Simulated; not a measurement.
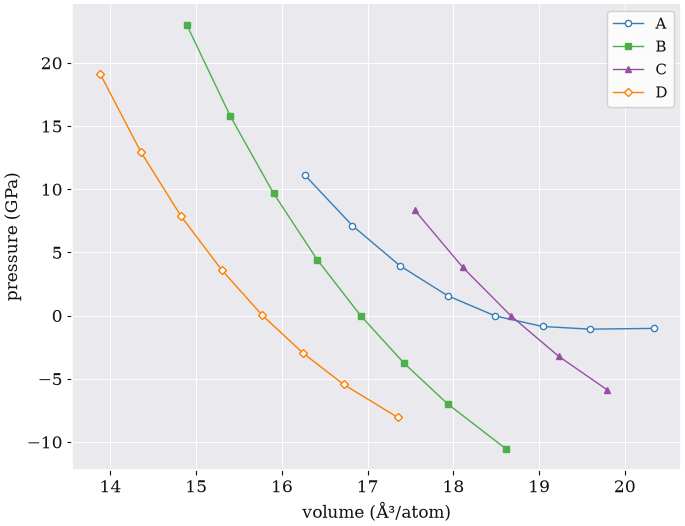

The plot gives the computed pressure against volume, with one curve for each compound, for BiClO, Cu₂Sb, HfGeS and ZrGeSe (all in space group P4/nmm (No. 129)). The labels are replaced by letters.

How it was computed, with an electronic-structure code: third-order Birch-Murnaghan fit to density functional energies at scaled volumes of the given relaxed cell, shape and atoms relaxed at each volume (as far as symmetry leaves them free); energies count from the fitted minimum; plane waves with PAW datasets, Γ-centred k mesh. Level: PBEsol, no spin polarisation.

- wave cutoff: 420 eV
- occupations: Gaussian

**Which letter stands for which compound?**

A: BiClO; B: HfGeS; C: ZrGeSe; D: Cu2Sb.

Keep in mind: pressure derivative unusual (BiClO).

Cost: 29 of the runs behind this (inputs of 6 atoms) took 8.3 s to 4.5 min of wall time each (median 1.8 min), on 1 to 4 threads of various Arm Neoverse and Intel Xeon processors. The hosts were shared, and the program was a development build.
